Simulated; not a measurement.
Here is a crystal structure:

```cif
data_structure
_symmetry_space_group_name_H-M 'P b c n'
_symmetry_Int_Tables_number 60
_cell_length_a 4.5150
_cell_length_b 5.4970
_cell_length_c 4.9390
_cell_angle_alpha 90.000
_cell_angle_beta 90.000
_cell_angle_gamma 90.000
_cell_volume 122.58
loop_
_atom_site_label
_atom_site_type_symbol
_atom_site_symmetry_multiplicity
_atom_site_Wyckoff_symbol
_atom_site_fract_x
_atom_site_fract_y
_atom_site_fract_z
_atom_site_occupancy
Ti1 Ti 4 c 0.00000 0.17453 0.25000 1
O1 O 8 d 0.27040 0.38191 0.41969 1
```

> What would you see if this were drawn?

It has the composition TiO₂. Space group: Pbcn (No. 60). Lattice: primitive orthorhombic. Cell content 4 Ti, 8 O; Z = 4. Ti is coordinated by six O in a distorted octahedral arrangement at 1.87 to 2.09 Å. Around each O lie three Ti at 1.87 to 2.09 Å. Not all metal-metal contacts are counted. The bonds build a three-dimensional framework.

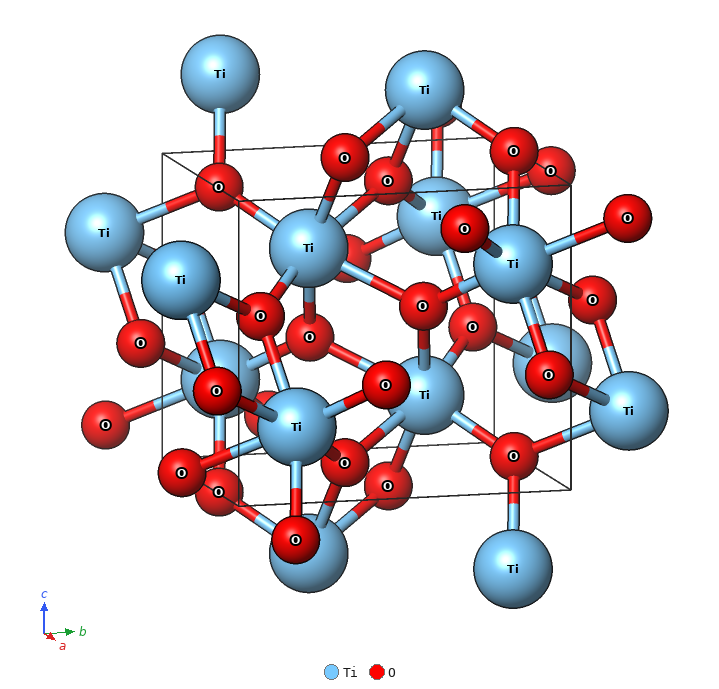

Crystal structure, ball-and-stick style, seen slightly off an axis. The parallelepiped is the conventional unit cell. The bonded neighbours beyond the faces are included. Colours: titanium blue, oxygen red.

The structure comes from a structure as deposited in the Crystallography Open Database. The atoms were relaxed in a fixed cell with DFT, PBE, plane-wave PAW, scalar-relativistic.

At this level of theory the cell isn't at rest (compressed, at 5 GPa), so its distances can differ from those at equilibrium, the more so the softer the solid.

Run time: the run behind this (12 atoms in its input) needed 20 s of wall time on one thread of AMD EPYC 9R45 (Zen 5). Launch command: `dft run input.yaml --threads 1 --pin off --max-ram 2560MiB --backend cpu --events-out ev --progress --plain --runs-dir out`. The host was shared, so the time is rough. The program was a development build.
